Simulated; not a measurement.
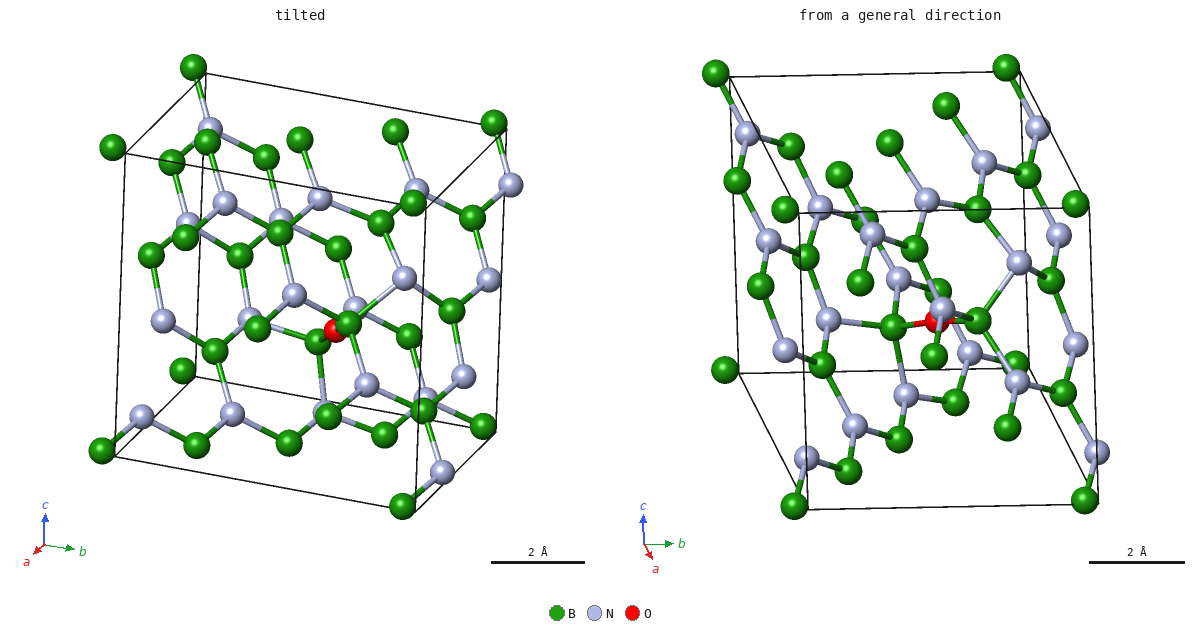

A ball-and-stick rendering, viewed slightly off an axis and from a general direction. The wireframe shows the supercell. The host is BN, in a cell of 32 sites, and the cell carries a charge of -2.

Q: What defect is present?

A: An interstitial oxygen atom. It is bonded to two B in a nearly linear arrangement at about 1.4 Å.

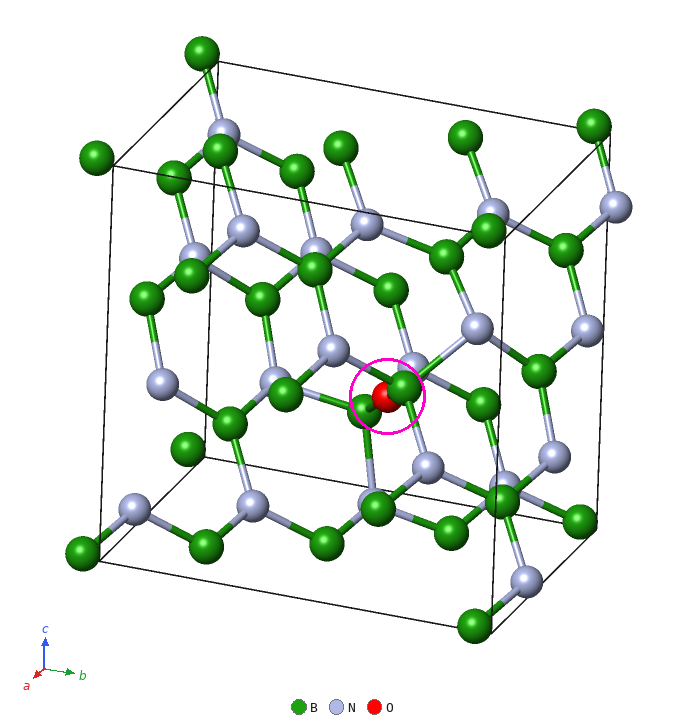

The same cell with a ring at the defect's site.

The atoms were relaxed in the host's cell with DFT PBE+D3(BJ), scalar-relativistic, plane waves, PAW.

Time and hardware: the PBE+D3(BJ) relaxation behind this took 57 s (wall time) on 4 threads of Intel Xeon Platinum 8488C (Sapphire Rapids). Shared machine; development build.
